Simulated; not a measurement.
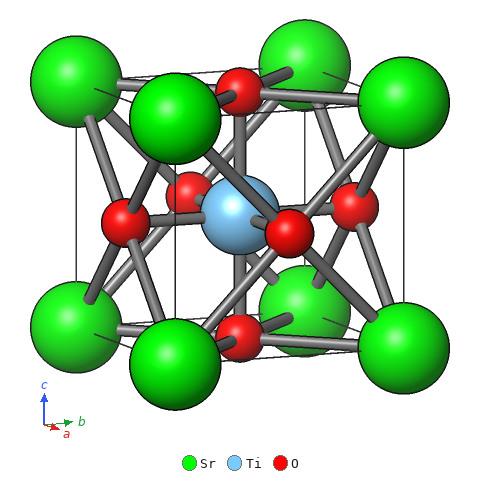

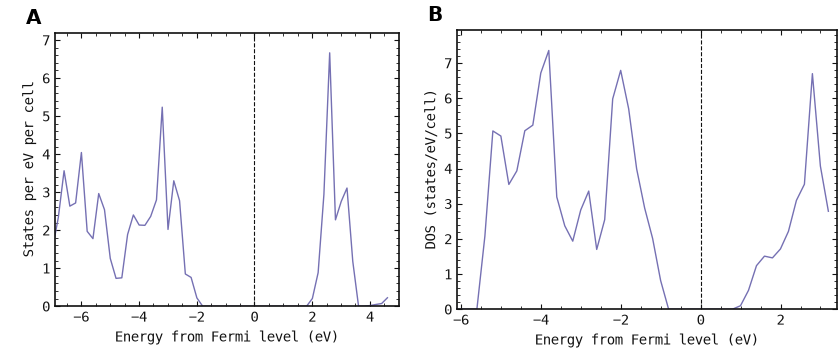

The first picture shows a structure, the second two computed total densities of states of different materials (energies from the Fermi level, put mid-gap where there is a gap). The structure was calculated with DFT, PBE, PAW with the program's default frozen-core files, scalar-relativistic, no spin polarisation.

Which plot belongs to the structure shown?

Answer. B. The structure is SrTiO3, space group Pm-3m, 5 atoms in the cell, and the calculation gives a gap of 1.9 eV. The other plot: A is HfO2, space group Fm-3m (No. 225), 3 atoms in the cell (PBE, gap 3.7 eV).

Time and hardware: of two timed runs behind this, the shorter took 18 s of wall time and the longer 21 s, on 1 to 2 threads of Arm Neoverse V1. Shared hosts; development build.
